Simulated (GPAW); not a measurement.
System: fluorite-type SrCl2, space group Fm-3m, 3 atoms in the primitive cell; cubic a = 6.977 Å. Starting point: PBE, GPAW PAW data sets (gpaw-data 1.2.1), no spin polarisation, no spin-orbit coupling, 4×4×4 k mesh, 450 eV cutoff, Fermi-Dirac smearing of 0.001 eV (GPAW). Many-body step: G0W0 with response cutoff 100 eV, frequency model plasmon pole and response bands 192, extrapolated in the response cutoff.

In PBE the smallest gap over these k points is 5.35 eV, with direct gaps of 5.52 eV at X and 5.68 eV at Γ.

Q: What does G0W0 give?

A: Over the k points that were corrected, the smallest gap goes from 5.35 eV in PBE (X to Γ) to 7.61 eV in G0W0 (X to Γ), a change of +2.26 eV (+42 %). Counted from the valence top, the lowest empty level moves by +2.65 eV at X and +2.26 eV at Γ: a spread of 0.39 eV on a mean of 2.46 eV, so one scissor shift describes this level only roughly. Only two empty levels a point were corrected, so a higher one could drop under them. The quasiparticle weight (renormalisation factor) lies between 0.81 and 0.86 for the top filled and first empty levels.

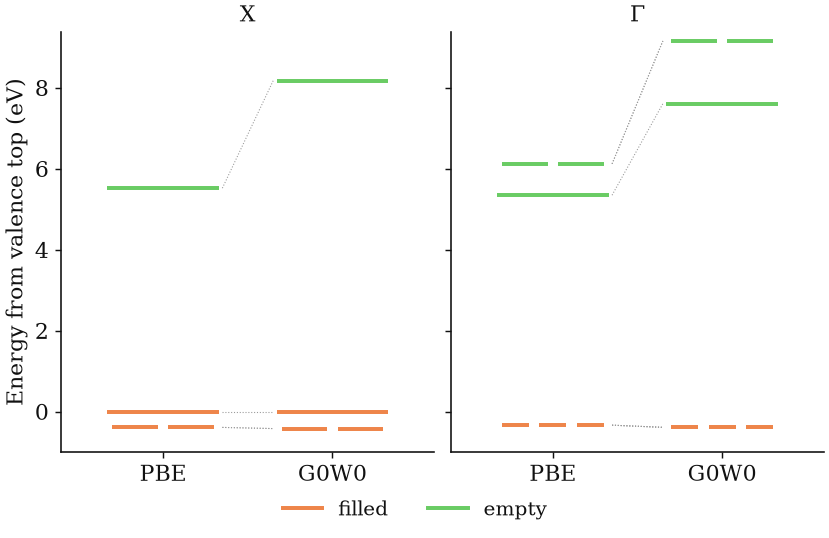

Levels at X and Γ in PBE and in G0W0, each set counted from its own valence top. Degenerate partners of corrected states are drawn at the same energy.

| k point | PBE direct gap (eV) | G0W0 direct gap (eV) |
| --- | --- | --- |
| X | 5.52 | 8.17 |
| Γ | 5.68 | 8.00 |

The k mesh is coarse. The quasiparticle gap is taken among the few k points that were corrected. The long-wavelength limit can be off by a per cent or two. The mesh is finite, so these values aren't fully converged.

A run of the GPAW calculation behind this (3 atoms in its input) took 4.1 min of wall time on one thread of Intel Xeon 6975P-C (Granite Rapids). The host was shared with other jobs, which can slow a run.
